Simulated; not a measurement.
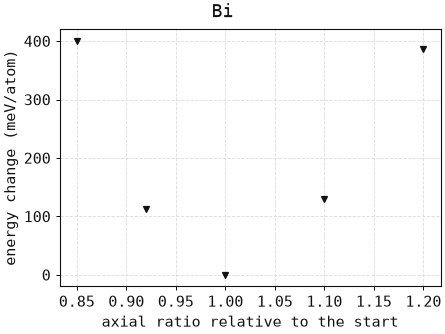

The picture above shows the energy change against relative axial ratio for Bi, space group I4/mmm (No. 139).

Structure:
```
CELL_PARAMETERS angstrom
-4.25748 4.25748 1.43056
4.25748 -4.25748 1.43056
4.25748 4.25748 -1.43056
ATOMIC_POSITIONS crystal
Bi 0.00000 0.00000 0.00000
```

Method: deformation of a crystal at fixed volume, lengths along the axis scaled against those across it, fractional coordinates fixed, by plane-wave density functional theory with PAW datasets, free energies less that of the undisturbed cell, pressure positive in compression; scalar-relativistic. Level: LDA, no spin polarisation.

wave cutoff 420 eV; k mesh 12×12×12; occupations Gaussian; smearing width 0.05 eV; k shift (0, 0, 0) (mesh steps); start as given; path tetragonal; axis direction (0, 0, 1) (Cartesian unit vector).

From this curve and the settings, what does the calculation give for the pressure at the same points?

The pressure falls from 4.244 GPa at relative axial ratio 0.85 to −3.026 GPa at 1.20, and changes sign near 0.99.

| axial ratio relative to the start | pressure (GPa) |
| --- | --- |
| 0.85 | 4.244 |
| 0.92 | 1.863 |
| 1.00 | −0.375 |
| 1.10 | −2.158 |
| 1.20 | −3.026 |

Note: reference crystal is not relaxed; the atomic fractions, and in a volume scan the shape, are frozen while scaling, which makes layered, chain and framework solids too stiff.

Cost: 5 of the runs behind this (LDA single point) needed 6.8 to 13 s of wall time each (median 7.2 s), on one thread (processor not recorded). The program was a development build.
